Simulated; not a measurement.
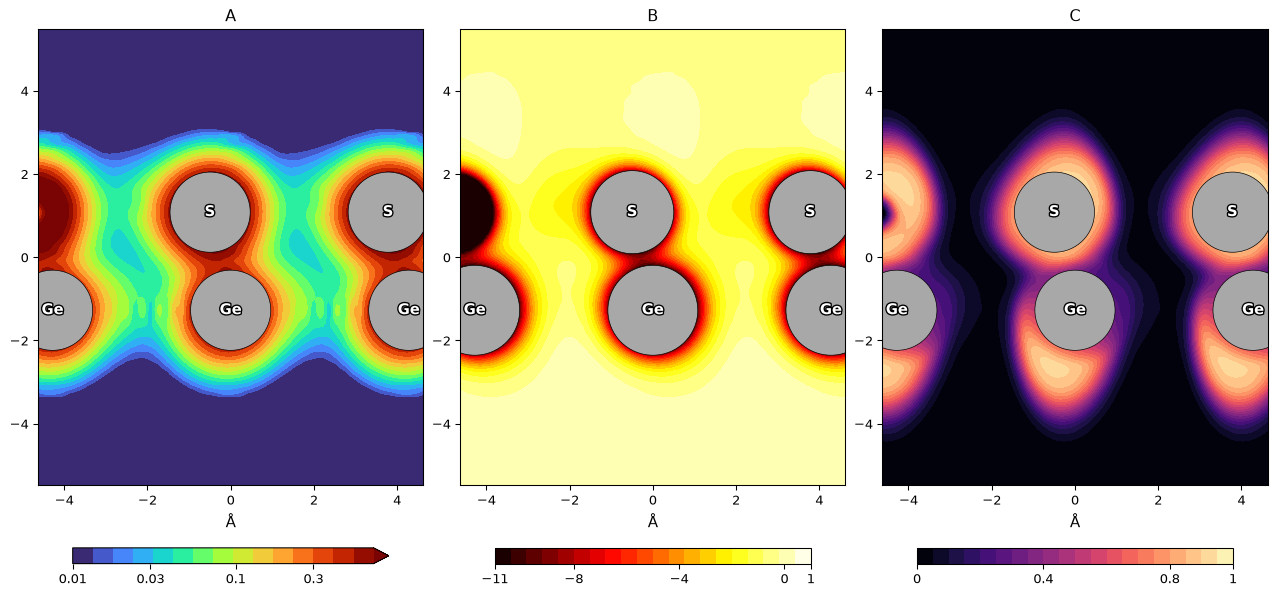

GeS (slab): 3 fields on the (100) plane of the calculation cell, a cut from vacuum to vacuum, with unlabelled colour scales. Grey discs cover the atomic cores.

All numbers below come from an electronic-structure code, DFT PBE+D3(BJ), scalar-relativistic, plane waves, PAW.

Input file:

```
crystal:
  lattice:
    - [3.688849168, 0.0, 0.0]
    - [0.0, 4.2793789344, 0.0]
    - [0.0, 0.0, 31.3507275075]
  atoms:
    - { symbol: Ge, position: [0.75, 0.6276892151, 0.4592663396] }
    - { symbol: S, position: [0.25, 0.0123526315, 0.4655524654] }
    - { symbol: S, position: [0.75, 0.5123526315, 0.5344475346] }
    - { symbol: Ge, position: [0.25, 0.1276892151, 0.5407336604] }
  periodic: [true, true, false]
basis:
  ecutwfc: 420
kpoints:
  mp_grid: { grid: [8, 6, 1] }
  band_path:
    path:
      - [0, 0, 0]
      - [0.5, 0, 0]
      - [0.5, 0.5, 0]
      - [0, 0.5, 0]
      - [0, 0, 0]
      - [0.5, 0.5, 0]
    npoints: 8
hamiltonian:
  xc: pbe
  dispersion: d3bj
scf:
  occupations: { method: gaussian, width: 0.02 }
output:
  forces: true
  stress: true
  eigenvalues: true
  write_density: true
  write_potential: true
  elf: true
  volumetric_format: npy
efield:
  axis: 3
  amplitude: 0.1
```

Command:

```sh
dft run input.yaml --threads 2 --pin off --max-ram 5120MiB --backend cpu --events-out ev --progress --plain --runs-dir out
```

Which field does each panel show? The fields are: electron localisation function, electrostatic potential energy of an electron and valence pseudo-density.

Panel A: valence pseudo-density. Panel B: electrostatic potential energy of an electron (low next to the atoms, rising into the space between them). Panel C: electron localisation function. From the grid: Ge–S (2.41 Å): the density is about 0.51 e/Å³ at the midpoint; the ELF peaks at about 0.85 in the valence shell of S, 0.8 Å from its nucleus, and is about 0.70 at the midpoint.

Time and hardware: the PBE+D3(BJ) single point behind this (4 atoms in its input) took 18 s of wall time on 2 threads of Intel Xeon Platinum 8375C (Ice Lake), with a peak memory of 0.78 GiB. The host was shared, so the time is rough. The program was a development build.
